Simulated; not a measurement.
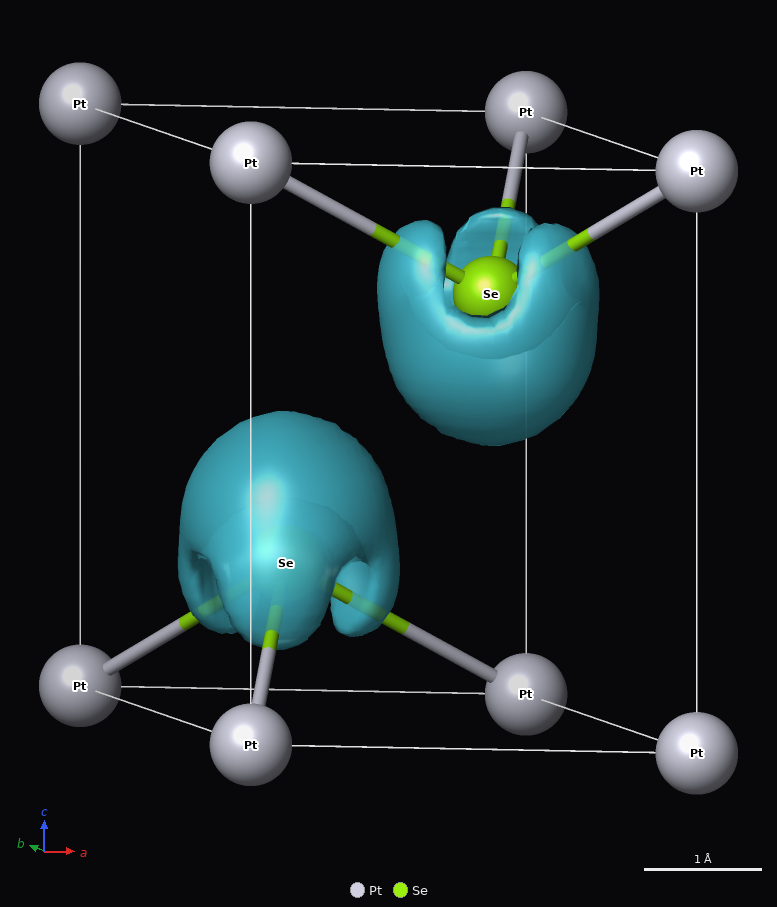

*PtSe₂. Isosurface of the electron localisation function at 0.75 (cyan), seen slightly off an axis. Core shells and regions of very low density are left out. Sticks mark near contacts.*

Space group P-3m1; computed pressure about −3 GPa in this cell.

Computed with an electronic-structure code, Kohn-Sham DFT of a periodic cell, PBE, built-in PAW.

Core electrons are frozen (PAW), and the valence fields are smoothed inside the atomic spheres.

What do the ELF domains correspond to?

Answer. The ELF exceeds this value in two regions wrapped around Se (the valence shell of each), counted in one cell of 3 atoms. Any copies at cell faces, edges or corners count once. Profiles from the grid: Pt–Se (2.57 Å): the ELF is about 0.50 at the midpoint.

Metal or insulator at this level of theory?

Answer. It has no gap at the Fermi level in this calculation; for some compounds with open d or f shells that is a failure of the functional, or of the magnetic order tried, and not a property.

Time and hardware: the PBE single point behind this (3 atoms in its input) took 2.3 s of wall time on 2 threads of Arm Neoverse V1, with a peak memory of 0.37 GiB. The host was shared with other jobs. The program was a development build.
